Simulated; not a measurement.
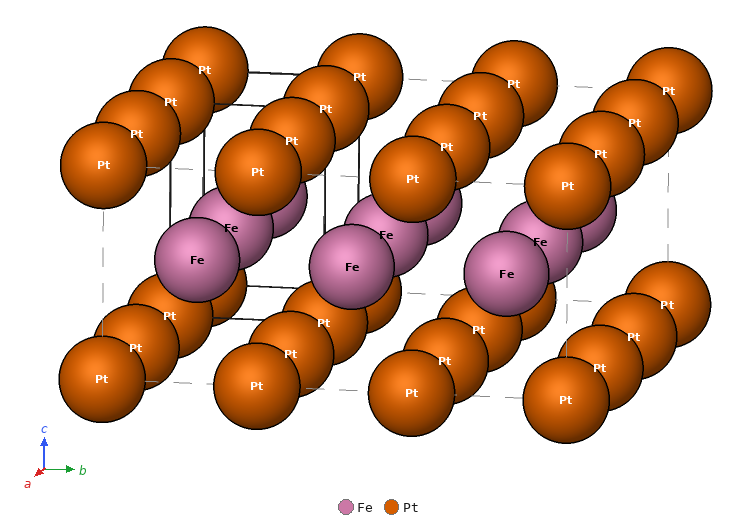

Crystal structure, spheres-only style, seen slightly off an axis. The solid box is one conventional unit cell, and 3×3×1 cells are shown. Cell: a = 2.734 Å, b = 2.734 Å, c = 3.754 Å, α = 90.00°, β = 91.72°, γ = 90.00°.

Describe the arrangement of the atoms.

Its composition is FePt. The space group is P2/m (No. 10); the lattice is primitive monoclinic. The cell holds 2 atoms (1 Fe, 1 Pt), Z = 1. The coordination shell of Fe holds eight Pt and four Fe in a cuboctahedral arrangement (about 2.7 Å to Pt, 2.7 Å to Fe). Pt is coordinated by eight Fe and four Pt in a cuboctahedral arrangement (about 2.7 Å to Fe, 2.7 Å to Pt).

The structure was taken from a structure as deposited in the Crystallography Open Database. The cell was then strained or its atoms displaced on purpose. The program was used for an electronic-structure calculation on it.

Timing: the PBE single point behind this (2 atoms in its input) took 16 s of wall time on 4 threads of Arm Neoverse V1, with a peak memory of 0.69 GiB. The host was shared, and the program was a development build.
